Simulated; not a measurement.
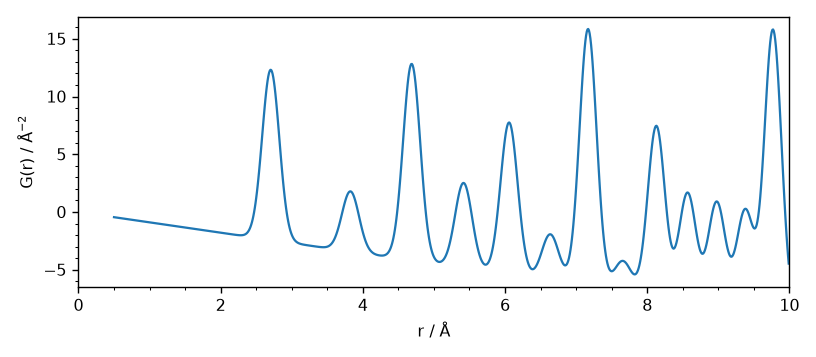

The curve is a calculated X-ray PDF: distances of the static structure, each pair weighted by the product of the atomic numbers (X-ray weights at Q = 0), broadened by Gaussians with σ = 0.12 Å.

Candidate polymorphs:

A. 
```yaml
crystal:
  lattice:
    - [3.83104, 0.00000, 0.00000]
    - [0.00000, 3.83104, 0.00000]
    - [0.00000, 0.00000, 3.83104]
  atoms:
    - { symbol: Ir, position: [0.00000, 0.00000, 0.00000] }
    - { symbol: Ir, position: [0.00000, 0.50000, 0.50000] }
    - { symbol: Ir, position: [0.50000, 0.00000, 0.50000] }
    - { symbol: Ir, position: [0.50000, 0.50000, 0.00000] }
```

B. 
Space group Cmcm (No. 63). a = 2.657 Å, b = 6.552 Å, c = 3.559 Å, α = 90.00°, β = 90.00°, γ = 90.00°
| atom | site | symmetry | x | y | z |
| --- | --- | --- | --- | --- | --- |
| Ir | 4c | m2m | 0.5000 | 0.1470 | 0.2500 |

Origins: A, coordinates from a relaxation with DFT, PBEsol, plane waves (420 eV) with PAW, scalar-relativistic; B, the input geometry of an electronic-structure calculation (not necessarily at equilibrium); the starting structure was generated, so it need not be a known form of this composition.

Q: Which candidate gives this PDF?

A: Candidate A, Ir, Fm-3m (first clear peaks at 2.70 Å (Ir–Ir) and 3.83 Å (Ir–Ir)). B would give first clear peaks at 2.61 Å (Ir–Ir) and 3.59 Å (Ir–Ir).

Time and hardware: of two timed runs behind this, the shorter needed 4.8 s of wall time and the longer 4.7 min, on 2 to 4 threads of Arm Neoverse V1 (where recorded). Of these: PBEsol relaxation, 4.8 s on 4 threads. Launch command of the longer: `dft run input.yaml --threads 2 --pin off --max-ram 6144MiB --backend cpu --events-out ev --progress --plain --runs-dir out`. Some hosts were shared, so the times are rough. The program was a development build.
